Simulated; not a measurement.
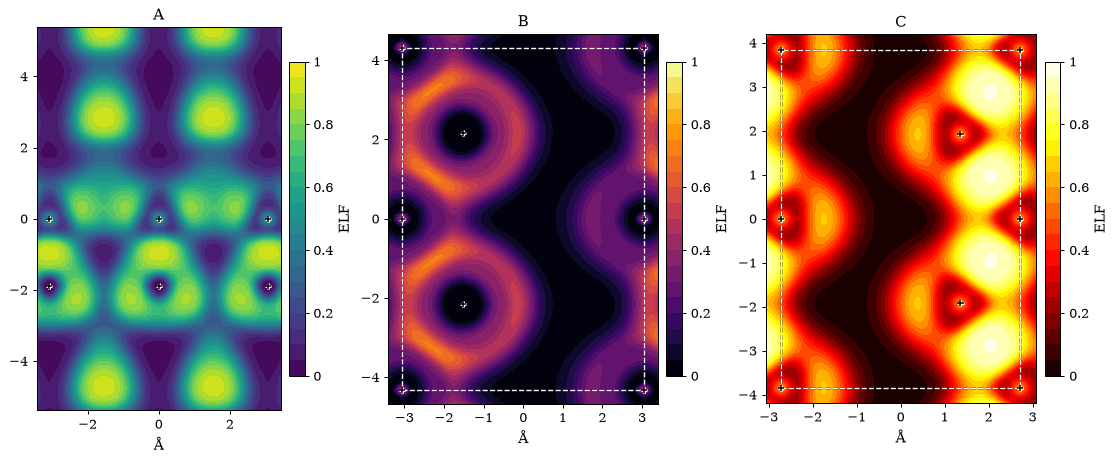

The ELF of 3 systems, each on a plane through atoms (crosses mark nuclei in the plane).

These are results of an electronic-structure code, DFT PBEsol, scalar-relativistic, plane waves, PAW, not measurements.

System 1: Si, the (110) plane of the conventional cell. Space group Fd-3m; a generated structure, not necessarily the stable one.

System 2: GaSb, the (101) plane of the conventional cell. Space group F-43m; a generated structure, not necessarily the stable one.

```
CELL_PARAMETERS angstrom
6.11123 0.00000 0.00000
0.00000 0.00000 -6.11123
0.00000 6.11123 0.00000
ATOMIC_POSITIONS crystal
Ga 0.50000 0.50000 0.00000
Ga 0.00000 0.50000 0.50000
Ga 0.00000 0.00000 0.00000
Ga 0.50000 0.00000 0.50000
Sb 0.25000 0.75000 0.25000
Sb 0.75000 0.75000 0.75000
Sb 0.75000 0.25000 0.25000
Sb 0.25000 0.25000 0.75000
```

System 3: SiC, the (100) plane of the conventional cell. Space group P6₃mc; a cell that goes back to a database of computed crystals (as listed there, or changed since), not necessarily the ambient phase.

```
CELL_PARAMETERS angstrom
3.07804 0.00000 0.00000
-1.53902 2.66566 0.00000
0.00000 0.00000 10.07570
ATOMIC_POSITIONS crystal
Si 0.66667 0.33333 0.93783
Si 0.33333 0.66667 0.43783
Si 0.00000 0.00000 0.68790
Si 0.00000 0.00000 0.18790
C 0.66667 0.33333 0.74982
C 0.33333 0.66667 0.24982
C 0.00000 0.00000 0.50045
C 0.00000 0.00000 0.00045
```

> Which map belongs to which system?

Panel A is system 3, SiC: the plane holds Si and C. Si–C (1.89 Å): the ELF peaks at about 0.95 between the atoms, as expected for localised, covalent bonding. Panel B is system 2, GaSb: the plane holds Ga and Sb. Ga–Sb (2.65 Å): the ELF peaks at about 0.70 between the atoms. Panel C is system 1, Si: the plane holds Si. Si–Si (2.35 Å): the ELF peaks at about 0.95 between the atoms: a shared electron pair.

Time and hardware: 3 timed runs behind this (PBEsol cell relaxation; inputs of 2 to 8 atoms) took 11 to 24 s of wall time each, on 1 to 4 threads of various Arm Neoverse and Intel Xeon processors. Launch command of the longest: `dft run input.yaml --threads 1 --pin off --max-ram 2560MiB --backend cpu --events-out ev --progress --plain --runs-dir out`. The hosts were shared, and the program was a development build.
